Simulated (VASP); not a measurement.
System: rocksalt AgCl, space group Fm-3m, 2 atoms in the primitive cell; cubic a = 5.470 Å. Starting point: r2SCAN, VASP PAW PBE potentials, release 64 (Ag_GW, Cl_GW), no spin polarisation, no spin-orbit coupling, 4×4×4 k mesh, 450 eV cutoff, Gaussian smearing of 0.01 eV (VASP 6.6.1). Many-body step: G0W0 with cutoff of the response function 200 eV, frequency points 64, empty bands 262 and GW iterations 1.

In r2SCAN the smallest gap over these k points is 1.44 eV, with direct gaps of 4.00 eV at Γ, 4.59 eV at L and 4.79 eV at X.

> What does G0W0 give?

Over the k points that were corrected, the smallest gap goes from 1.44 eV in r2SCAN (L to Γ) to 2.72 eV in G0W0 (L to Γ), a change of +1.28 eV (+89 %). Counted from the valence top, the lowest empty level moves by +1.28 eV at Γ, +1.30 eV at L and +1.50 eV at X; over the 8 points that were corrected the shifts run from +1.28 to +1.60 eV: a spread of 0.32 eV on a mean of 1.45 eV, so one scissor shift describes this level only roughly. The top filled level also moves against the valence top, by −0.38 eV at X. The quasiparticle weight (renormalisation factor) lies between 0.73 and 0.82 for the top filled and first empty levels.

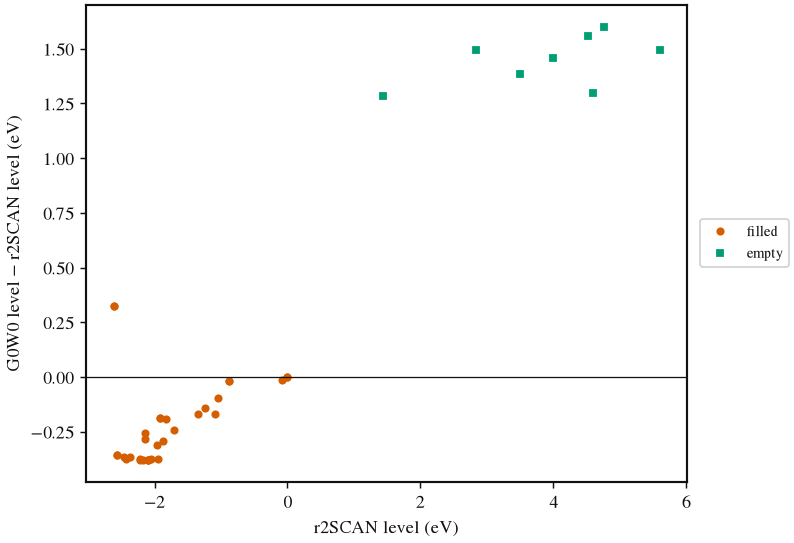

Change of each level from r2SCAN to G0W0 against its r2SCAN energy, both sets counted from their own valence top.

```
k point  r2SCAN direct gap (eV)  G0W0 direct gap (eV)
      Γ                    4.00                  5.02
      L                    4.59                  5.89
      X                    4.79                  6.66
```

The k mesh is coarse (spacing up to 0.50 Å⁻¹), so the values aren't converged. Bands, screening cutoff and mesh are small and nothing is extrapolated, so the quasiparticle values aren't converged. The PAW data sets were made with another functional.

Cost: the VASP run behind this (2 atoms in its input) took 7.3 min of wall time on one MPI rank of Intel Xeon Platinum 8488C (Sapphire Rapids). Launch command: `mpirun -np 1 vasp_std > vasp.out`. The host was shared, so the time is rough.
